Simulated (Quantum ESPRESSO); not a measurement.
# Run report: MoS2, single-point calculation

System: MoS2 (P-6m2, 3 atoms in the cell).
Method: Kohn-Sham DFT of a periodic cell, LDA, GBRV 1.5 LDA, no spin polarisation (Quantum ESPRESSO 7.5).

The structure derives from a Materials Project entry. The volume is scaled by 1.06.

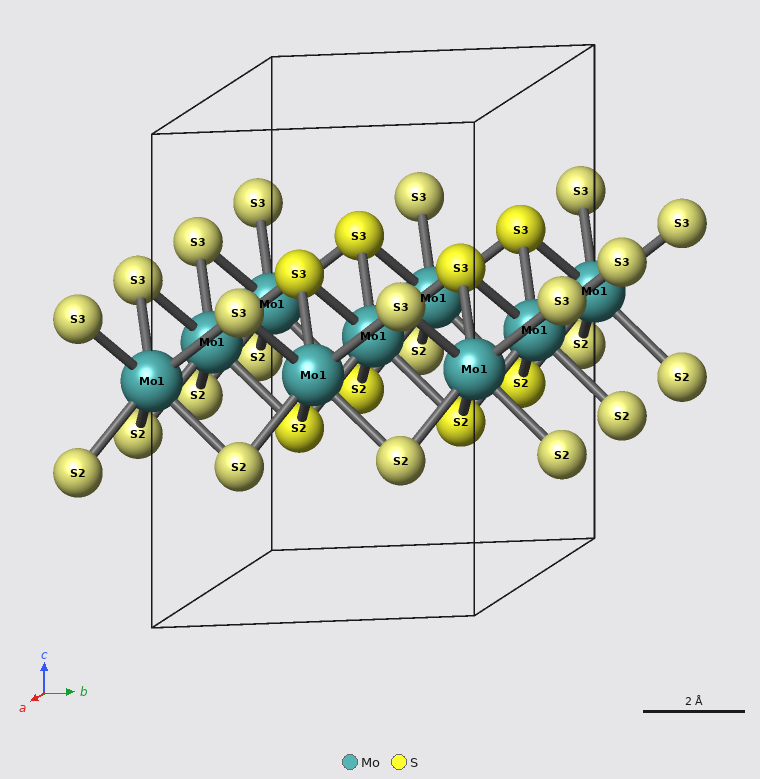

Figure 1. The structure (ball-and-stick view of the 2 × 2 repeat of the cell, with the vacuum cut short, seen slightly off an axis; neighbours outside the cell are drawn fainter; atoms are numbered from 1 in the order of the input).

Results in brief

| quantity | value |
| --- | --- |
| outcome | converged |
| space group (tolerance 0.01 Å) | P-6m2 (187) |
| electrons treated | 26 |
| free energy | −2556.1285 eV |
| Fermi energy | 0.044 eV |
| gap on the k-point mesh | 1.58 eV |
| pressure | −4.54 GPa |
| hardware | 2 threads of Arm Neoverse V2, 112 GiB of memory available, shared host |
| wall time | 44 s (CPU time 87 s) |
| peak memory | 0.62 GiB |

Notes

Notes on the run: negative rho.

Input
```
&CONTROL
  calculation = 'scf'
  prefix = 'pwscf'
  outdir = './tmp'
  pseudo_dir = './pseudo'
  tstress = .true.
  disk_io = 'nowf'
/
&SYSTEM
  ibrav = 0
  nat = 3
  ntyp = 2
  ecutwfc = 45
  ecutrho = 360
  nbnd = 20
  occupations = 'smearing'
  smearing = 'fd'
  degauss = 0.00367493
/
&ELECTRONS
  conv_thr = 6d-10
  electron_maxstep = 120
  mixing_beta = 0.5
/
ATOMIC_SPECIES
Mo    95.9500 mo_lda_v1.uspp.F.UPF
S     32.0600 s_lda_v1.4.uspp.F.UPF
CELL_PARAMETERS angstrom
   3.2465757816    0.0000000000    0.0000000000
  -1.6232878908    2.8116171022    0.0000000000
   0.0000000000    0.0000000000   17.6745803806
ATOMIC_POSITIONS crystal
Mo     0.0000000000    0.0000000000    0.0000000000
S      0.3333333333    0.6666666667    0.9105070200
S      0.3333333333    0.6666666667    0.0894929800
K_POINTS automatic
10 10 2 0 0 0
```

Launch command:
```bash
OMP_NUM_THREADS=1 mpirun -n 2 pw.x -nk 2 -in pw.in > pw.out
```

The program's output
```
This program is part of the open-source Quantum ESPRESSO suite
     for quantum simulation of materials; please cite
         "P. Giannozzi et al., J. Phys.:Condens. Matter 21 395502 (2009);
         "P. Giannozzi et al., J. Phys.:Condens. Matter 29 465901 (2017);
         "P. Giannozzi et al., J. Chem. Phys. 152 154105 (2020);
          URL
     in publications or presentations arising from this work. More details at

     Message from routine setup:
     using ibrav=0 with symmetry is DISCOURAGED, use correct ibrav instead

     K-points division:     npool     =       2
     Subspace diagonalization in iterative solution of the eigenvalue problem:
     a serial algorithm will be used

     G-vector sticks info
     --------------------
     sticks:   dense  smooth     PW     G-vecs:    dense   smooth      PW
     Sum         931     463    139               125679    44333    7249

     Using Slab Decomposition

     bravais-lattice index     =            0
     lattice parameter (alat)  =       6.1351  a.u.
     unit-cell volume          =    1088.7482 (a.u.)^3
     number of atoms/cell      =            3
     number of atomic types    =            2
     number of electrons       =        26.00
     number of Kohn-Sham states=           20
     kinetic-energy cutoff     =      45.0000  Ry
     charge density cutoff     =     360.0000  Ry
     scf convergence threshold =      6.0E-10
     mixing beta               =       0.5000
     number of iterations used =            8  plain     mixing
     Exchange-correlation=  SLA  PZ   NOGX NOGC
                           (   1   1   0   0   0   0   0)

     celldm(1)=   6.135139  celldm(2)=   0.000000  celldm(3)=   0.000000
     celldm(4)=   0.000000  celldm(5)=   0.000000  celldm(6)=   0.000000

     crystal axes: (cart. coord. in units of alat)
               a(1) = (   1.000000   0.000000   0.000000 )
               a(2) = (  -0.500000   0.866025   0.000000 )
               a(3) = (   0.000000   0.000000   5.444068 )

     reciprocal axes: (cart. coord. in units 2 pi/alat)
               b(1) = (  1.000000  0.577350 -0.000000 )
               b(2) = (  0.000000  1.154701  0.000000 )
               b(3) = (  0.000000 -0.000000  0.183686 )

     PseudoPot. # 1 for Mo read from file:
     mo_lda_v1.uspp.F.UPF
     Pseudo is Ultrasoft + core correction, Zval = 14.0
     Generated by new atomic code, or converted to UPF format
     Using radial grid of  889 points,  6 beta functions with:
                l(1) =   0
                l(2) =   0
                l(3) =   1
                l(4) =   1
                l(5) =   2
                l(6) =   2
     Q(r) pseudized with  6 coefficients,  rinner =    1.000   1.000   1.000
                                                       1.000   1.000

     PseudoPot. # 2 for S  read from file:
     s_lda_v1.4.uspp.F.UPF
     Pseudo is Ultrasoft + core correction, Zval =  6.0
     Generated by new atomic code, or converted to UPF format
     Using radial grid of  907 points,  6 beta functions with:
                l(1) =   0
                l(2) =   0
                l(3) =   1
                l(4) =   1
                l(5) =   2
                l(6) =   2
     Q(r) pseudized with  8 coefficients,  rinner =    1.300   1.300   1.300
                                                       1.300   1.300

     atomic species   valence    mass     pseudopotential
     Mo               14.00    95.95000     Mo( 1.00)
     S                 6.00    32.06000     S ( 1.00)

     12 Sym. Ops. (no inversion) found

   Cartesian axes

     site n.     atom                  positions (alat units)
         1        Mo     tau(   1) = (   0.0000000   0.0000000   0.0000000  )
         2        S      tau(   2) = (  -0.0000000   0.5773503   4.9568624  )
         3        S      tau(   3) = (  -0.0000000   0.5773503   0.4872059  )

     number of k points=    28  Fermi-Dirac smearing, width (Ry)=  0.0037
                       cart. coord. in units 2pi/alat
        k(    1) = (   0.0000000   0.0000000   0.0000000), wk =   0.0100000
        k(    2) = (   0.0000000   0.0000000  -0.0918431), wk =   0.0100000
        k(    3) = (   0.0000000   0.1154701   0.0000000), wk =   0.0600000
        k(    4) = (   0.0000000   0.1154701  -0.0918431), wk =   0.0600000
        k(    5) = (   0.0000000   0.2309401   0.0000000), wk =   0.0600000
        k(    6) = (   0.0000000   0.2309401  -0.0918431), wk =   0.0600000
        k(    7) = (   0.0000000   0.3464102   0.0000000), wk =   0.0600000
        k(    8) = (   0.0000000   0.3464102  -0.0918431), wk =   0.0600000
        k(    9) = (   0.0000000   0.4618802   0.0000000), wk =   0.0600000
        k(   10) = (   0.0000000   0.4618802  -0.0918431), wk =   0.0600000
        k(   11) = (   0.0000000  -0.5773503   0.0000000), wk =   0.0300000
        k(   12) = (   0.0000000  -0.5773503  -0.0918431), wk =   0.0300000
        k(   13) = (   0.1000000   0.1732051   0.0000000), wk =   0.0600000
        k(   14) = (   0.1000000   0.1732051  -0.0918431), wk =   0.0600000
        k(   15) = (   0.1000000   0.2886751   0.0000000), wk =   0.1200000
        k(   16) = (   0.1000000   0.2886751  -0.0918431), wk =   0.1200000
        k(   17) = (   0.1000000   0.4041452   0.0000000), wk =   0.1200000
        k(   18) = (   0.1000000   0.4041452  -0.0918431), wk =   0.1200000
        k(   19) = (   0.1000000   0.5196152   0.0000000), wk =   0.1200000
        k(   20) = (   0.1000000   0.5196152  -0.0918431), wk =   0.1200000
        k(   21) = (   0.2000000   0.3464102   0.0000000), wk =   0.0600000
        k(   22) = (   0.2000000   0.3464102  -0.0918431), wk =   0.0600000
        k(   23) = (   0.2000000   0.4618802   0.0000000), wk =   0.1200000
        k(   24) = (   0.2000000   0.4618802  -0.0918431), wk =   0.1200000
        k(   25) = (   0.2000000   0.5773503   0.0000000), wk =   0.0600000
        k(   26) = (   0.2000000   0.5773503  -0.0918431), wk =   0.0600000
        k(   27) = (   0.3000000   0.5196152   0.0000000), wk =   0.0600000
        k(   28) = (   0.3000000   0.5196152  -0.0918431), wk =   0.0600000

     Dense  grid:   125679 G-vectors     FFT dimensions: (  40,  40, 216)

     Smooth grid:    44333 G-vectors     FFT dimensions: (  27,  27, 144)

     Initial potential from superposition of free atoms

     starting charge      25.9991, renormalised to      26.0000

     negative rho (up, down):  8.685E-04 0.000E+00
     Starting wfcs are   21 randomized atomic wfcs

     Self-consistent Calculation

     iteration #  1     ecut=    45.00 Ry     beta= 0.50
     Davidson diagonalization with overlap
     ethr =  1.00E-02,  avg # of iterations =  5.5

     Threshold (ethr) on eigenvalues was too large:
     Diagonalizing with lowered threshold

     Davidson diagonalization with overlap
     ethr =  2.68E-04,  avg # of iterations =  7.4

     negative rho (up, down):  8.891E-04 0.000E+00

     total energy              =    -187.85084931 Ry
     estimated scf accuracy    <       0.09292879 Ry

     iteration #  2     ecut=    45.00 Ry     beta= 0.50
     Davidson diagonalization with overlap
     ethr =  3.57E-04,  avg # of iterations =  5.3

     negative rho (up, down):  8.860E-04 0.000E+00

     total energy              =    -187.85543358 Ry
     estimated scf accuracy    <       0.05316790 Ry

     iteration #  3     ecut=    45.00 Ry     beta= 0.50
     Davidson diagonalization with overlap
     ethr =  2.04E-04,  avg # of iterations =  2.3

     negative rho (up, down):  8.870E-04 0.000E+00

     total energy              =    -187.86506515 Ry
     estimated scf accuracy    <       0.05581497 Ry

     iteration #  4     ecut=    45.00 Ry     beta= 0.50
     Davidson diagonalization with overlap
     ethr =  2.04E-04,  avg # of iterations =  1.0

     negative rho (up, down):  8.862E-04 0.000E+00

     total energy              =    -187.87177496 Ry
     estimated scf accuracy    <       0.00065736 Ry

     iteration #  5     ecut=    45.00 Ry     beta= 0.50
     Davidson diagonalization with overlap
     c_bands:  1 eigenvalues not converged
     ethr =  2.53E-06,  avg # of iterations = 11.5

     negative rho (up, down):  8.865E-04 0.000E+00

     total energy              =    -187.87194441 Ry
     estimated scf accuracy    <       0.00012267 Ry

     iteration #  6     ecut=    45.00 Ry     beta= 0.50
     Davidson diagonalization with overlap
     ethr =  4.72E-07,  avg # of iterations =  2.0

     negative rho (up, down):  8.855E-04 0.000E+00

     total energy              =    -187.87197510 Ry
     estimated scf accuracy    <       0.00000821 Ry

     iteration #  7     ecut=    45.00 Ry     beta= 0.50
     Davidson diagonalization with overlap
     ethr =  3.16E-08,  avg # of iterations =  4.1

     negative rho (up, down):  8.847E-04 0.000E+00

     total energy              =    -187.87197867 Ry
     estimated scf accuracy    <       0.00000012 Ry

     iteration #  8     ecut=    45.00 Ry     beta= 0.50
     Davidson diagonalization with overlap
     ethr =  4.71E-10,  avg # of iterations =  6.3

     negative rho (up, down):  8.845E-04 0.000E+00

     total energy              =    -187.87197898 Ry
     estimated scf accuracy    <       0.00000003 Ry

     iteration #  9     ecut=    45.00 Ry     beta= 0.50
     Davidson diagonalization with overlap
     ethr =  1.00E-10,  avg # of iterations =  2.1

     negative rho (up, down):  8.844E-04 0.000E+00

     total energy              =    -187.87197899 Ry
     estimated scf accuracy    <          6.8E-10 Ry

     iteration # 10     ecut=    45.00 Ry     beta= 0.50
     Davidson diagonalization with overlap
     ethr =  2.61E-12,  avg # of iterations =  6.1

     negative rho (up, down):  8.844E-04 0.000E+00

     End of self-consistent calculation

          k = 0.0000 0.0000 0.0000 (  5615 PWs)   bands (ev):

   -61.5798 -35.7293 -35.5712 -35.5712 -14.5179 -13.3048  -6.1190  -3.2749
    -3.2749  -2.4339  -2.2442  -2.2442  -0.7208   1.8081   1.8081   2.0261
     2.0261   4.5235   5.0590   5.0995

          k = 0.0000 0.0000-0.0918 (  5640 PWs)   bands (ev):

   -61.5799 -35.7293 -35.5712 -35.5712 -14.5179 -13.3048  -6.1190  -3.2749
    -3.2749  -2.4339  -2.2442  -2.2442  -0.7208   1.8081   1.8081   2.0261
     2.0261   4.5956   4.7814   5.3576

          k = 0.0000 0.1155 0.0000 (  5609 PWs)   bands (ev):

   -61.5771 -35.7238 -35.6004 -35.5780 -14.3835 -13.2470  -5.9612  -3.5835
    -3.1352  -3.0367  -2.4555  -1.8551  -0.8079   1.6337   1.6900   1.8786
     2.0378   4.8325   5.2443   5.5564

          k = 0.0000 0.1155-0.0918 (  5598 PWs)   bands (ev):

   -61.5771 -35.7237 -35.6004 -35.5780 -14.3835 -13.2470  -5.9612  -3.5835
    -3.1352  -3.0367  -2.4555  -1.8551  -0.8079   1.6337   1.6900   1.8786
     2.0378   4.9699   4.9716   5.8239

          k = 0.0000 0.2309 0.0000 (  5583 PWs)   bands (ev):

   -61.5700 -35.7092 -35.6763 -35.5955 -14.0112 -13.0874  -5.6031  -4.2236
    -3.7762  -2.9153  -2.7595  -1.8766  -1.1766   1.3148   1.5650   1.6797
     2.5179   5.4066   5.7678   6.3240

          k = 0.0000 0.2309-0.0918 (  5576 PWs)   bands (ev):

   -61.5700 -35.7092 -35.6763 -35.5955 -14.0112 -13.0874  -5.6031  -4.2236
    -3.7762  -2.9153  -2.7595  -1.8766  -1.1766   1.3148   1.5650   1.6797
     2.5179   5.5183   5.5615   6.6190

          k = 0.0000 0.3464 0.0000 (  5553 PWs)   bands (ev):

   -61.5612 -35.7687 -35.6911 -35.6171 -13.4981 -12.8703  -5.6013  -4.5368
    -4.5100  -3.3706  -2.2827  -2.2071  -1.6211   1.3140   1.3549   2.1788
     2.9424   6.1281   6.5138   6.9491

          k = 0.0000 0.3464-0.0918 (  5556 PWs)   bands (ev):

   -61.5612 -35.7688 -35.6911 -35.6171 -13.4981 -12.8703  -5.6013  -4.5368
    -4.5100  -3.3706  -2.2827  -2.2071  -1.6211   1.3140   1.3549   2.1788
     2.9424   6.1969   6.3578   7.0654

          k = 0.0000 0.4619 0.0000 (  5526 PWs)   bands (ev):

   -61.5540 -35.8425 -35.6764 -35.6345 -13.0205 -12.6742  -6.0549  -5.0900
    -4.5625  -3.6826  -2.4557  -1.9058  -1.5642   1.2462   1.5963   2.6732
     3.1867   5.7649   6.8502   6.8967

          k = 0.0000 0.4619-0.0918 (  5524 PWs)   bands (ev):

   -61.5540 -35.8425 -35.6764 -35.6345 -13.0205 -12.6742  -6.0549  -5.0900
    -4.5625  -3.6826  -2.4557  -1.9058  -1.5642   1.2462   1.5963   2.6732
     3.1867   5.7652   6.8584   6.8916

          k = 0.0000-0.5774 0.0000 (  5510 PWs)   bands (ev):

   -61.5513 -35.8705 -35.6708 -35.6412 -12.8170 -12.5933  -6.2751  -5.3143
    -4.6277  -3.7921  -2.5352  -1.7711  -1.3616   1.2650   1.7467   2.8525
     3.2612   5.1183   6.9252   7.1379

          k = 0.0000-0.5774-0.0918 (  5516 PWs)   bands (ev):

   -61.5513 -35.8705 -35.6708 -35.6411 -12.8170 -12.5933  -6.2751  -5.3143
    -4.6277  -3.7920  -2.5352  -1.7711  -1.3616   1.2650   1.7466   2.8525
     3.2613   5.1183   6.9251   7.1384

          k = 0.1000 0.1732 0.0000 (  5579 PWs)   bands (ev):

   -61.5722 -35.7137 -35.6508 -35.5922 -14.1298 -13.1380  -5.6928  -4.0437
    -3.5015  -2.9598  -2.8977  -1.6841  -1.0412   1.3571   1.4990   1.6446
     2.4539   5.2445   5.5997   6.1731

          k = 0.1000 0.1732-0.0918 (  5586 PWs)   bands (ev):

   -61.5722 -35.7137 -35.6508 -35.5922 -14.1298 -13.1380  -5.6928  -4.0437
    -3.5015  -2.9598  -2.8977  -1.6841  -1.0412   1.3571   1.4990   1.6446
     2.4539   5.3389   5.4168   6.4587

          k = 0.1000 0.2887 0.0000 (  5565 PWs)   bands (ev):

   -61.5642 -35.7299 -35.6973 -35.6169 -13.6844 -12.9471  -5.4544  -4.4807
    -4.1448  -3.5253  -2.6022  -1.8265  -1.4604   1.1318   1.4985   1.7168
     2.9504   5.9256   6.2572   6.8766

          k = 0.1000 0.2887-0.0918 (  5570 PWs)   bands (ev):

   -61.5642 -35.7299 -35.6974 -35.6169 -13.6844 -12.9471  -5.4544  -4.4807
    -4.1448  -3.5253  -2.6022  -1.8265  -1.4604   1.1318   1.4985   1.7168
     2.9504   6.0468   6.0588   7.0870

          k = 0.1000 0.4041 0.0000 (  5545 PWs)   bands (ev):

   -61.5562 -35.8076 -35.6810 -35.6418 -13.1800 -12.7339  -5.7564  -4.8889
    -4.4755  -3.7465  -2.4998  -2.2042  -1.5197   1.2110   1.5365   2.2500
     3.2139   6.4547   6.9055   7.0187

          k = 0.1000 0.4041-0.0918 (  5548 PWs)   bands (ev):

   -61.5562 -35.8076 -35.6810 -35.6418 -13.1800 -12.7339  -5.7564  -4.8889
    -4.4755  -3.7465  -2.4998  -2.2042  -1.5197   1.2110   1.5365   2.2500
     3.2139   6.4663   6.9364   6.9424

          k = 0.1000 0.5196 0.0000 (  5518 PWs)   bands (ev):

   -61.5513 -35.8551 -35.6708 -35.6571 -12.8258 -12.5878  -6.0877  -5.3542
    -4.5597  -3.7956  -2.4846  -2.3964  -1.2521   1.2884   1.7523   2.7462
     3.1519   5.4665   7.4435   7.4613

          k = 0.1000 0.5196-0.0918 (  5526 PWs)   bands (ev):

   -61.5513 -35.8551 -35.6708 -35.6572 -12.8258 -12.5878  -6.0878  -5.3542
    -4.5597  -3.7957  -2.4846  -2.3964  -1.2521   1.2884   1.7523   2.7462
     3.1518   5.4665   7.4466   7.4599

          k = 0.2000 0.3464 0.0000 (  5565 PWs)   bands (ev):

   -61.5571 -35.7845 -35.6827 -35.6545 -13.2409 -12.7546  -5.5540  -4.7642
    -4.3867  -3.9054  -2.9204  -1.9655  -1.5127   1.1435   1.5592   1.9011
     3.3119   6.6617   6.9957   7.2961

          k = 0.2000 0.3464-0.0918 (  5548 PWs)   bands (ev):

   -61.5571 -35.7845 -35.6827 -35.6545 -13.2409 -12.7546  -5.5540  -4.7642
    -4.3867  -3.9054  -2.9204  -1.9655  -1.5127   1.1435   1.5592   1.9011
     3.3119   6.7264   6.8674   7.3166

          k = 0.2000 0.4619 0.0000 (  5546 PWs)   bands (ev):

   -61.5513 -35.8227 -35.6905 -35.6709 -12.8399 -12.5789  -5.7121  -5.4123
    -4.3482  -3.8282  -3.3307  -2.3619  -1.2657   1.2521   1.7991   2.2388
     3.4184   6.2247   7.5274   7.7762

          k = 0.2000 0.4619-0.0918 (  5536 PWs)   bands (ev):

   -61.5513 -35.8227 -35.6905 -35.6708 -12.8399 -12.5789  -5.7121  -5.4123
    -4.3482  -3.8282  -3.3307  -2.3619  -1.2657   1.2521   1.7991   2.2388
     3.4184   6.2250   7.5358   7.7496

          k = 0.2000 0.5774 0.0000 (  5540 PWs)   bands (ev):

   -61.5491 -35.8361 -35.7054 -35.6663 -12.6738 -12.5059  -5.7491  -5.6617
    -4.4962  -3.7136  -3.3990  -2.6017  -1.0293   1.0650   2.1477   2.4013
     3.4126   5.6710   7.6939   8.6078

          k = 0.2000 0.5774-0.0918 (  5526 PWs)   bands (ev):

   -61.5491 -35.8361 -35.7054 -35.6663 -12.6738 -12.5059  -5.7490  -5.6617
    -4.4962  -3.7136  -3.3990  -2.6017  -1.0293   1.0650   2.1477   2.4013
     3.4126   5.6711   7.6940   8.6122

          k = 0.3000 0.5196 0.0000 (  5538 PWs)   bands (ev):

   -61.5482 -35.8091 -35.7437 -35.6646 -12.6179 -12.4713  -5.7990  -5.3711
    -4.4121  -4.1030  -3.6084  -2.7052  -0.9119   0.8599   2.1891   2.3660
     3.6189   6.1317   6.8358   8.4249

          k = 0.3000 0.5196-0.0918 (  5526 PWs)   bands (ev):

   -61.5482 -35.8091 -35.7437 -35.6646 -12.6179 -12.4713  -5.7990  -5.3711
    -4.4121  -4.1030  -3.6084  -2.7052  -0.9119   0.8599   2.1891   2.3660
     3.6189   6.1317   6.8358   8.4223

     the Fermi energy is     0.0437 ev

!    total energy              =    -187.87197899 Ry
     estimated scf accuracy    <          2.9E-10 Ry
     smearing contrib. (-TS)   =      -0.00000000 Ry
     internal energy E=F+TS    =    -187.87197899 Ry

     The total energy is F=E-TS. E is the sum of the following terms:
     one-electron contribution =    -890.12354293 Ry
     hartree contribution      =     445.65510622 Ry
     xc contribution           =     -35.92103202 Ry
     ewald contribution        =     292.51748975 Ry

     convergence has been achieved in  10 iterations

     Computing stress (Cartesian axis) and pressure

     negative rho (up, down):  8.844E-04 0.000E+00
          total   stress  (Ry/bohr**3)                   (kbar)     P=      -45.43
  -0.00032773  -0.00000000   0.00000000          -48.21       -0.00        0.00
   0.00000000  -0.00032773  -0.00000000            0.00      -48.21       -0.00
  -0.00000000   0.00000000  -0.00027099           -0.00        0.00      -39.86

=------------------------------------------------------------------------------=
   JOB DONE.
=------------------------------------------------------------------------------=
```

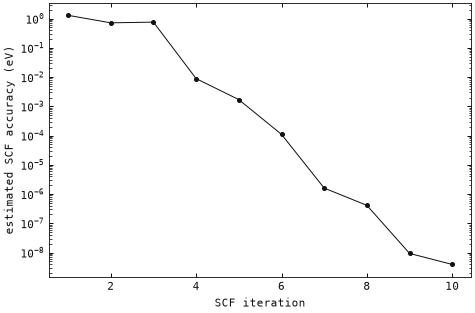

Figure 2. Convergence of the self-consistent field: estimated SCF accuracy against the iteration. The field takes 10 iterations in all.
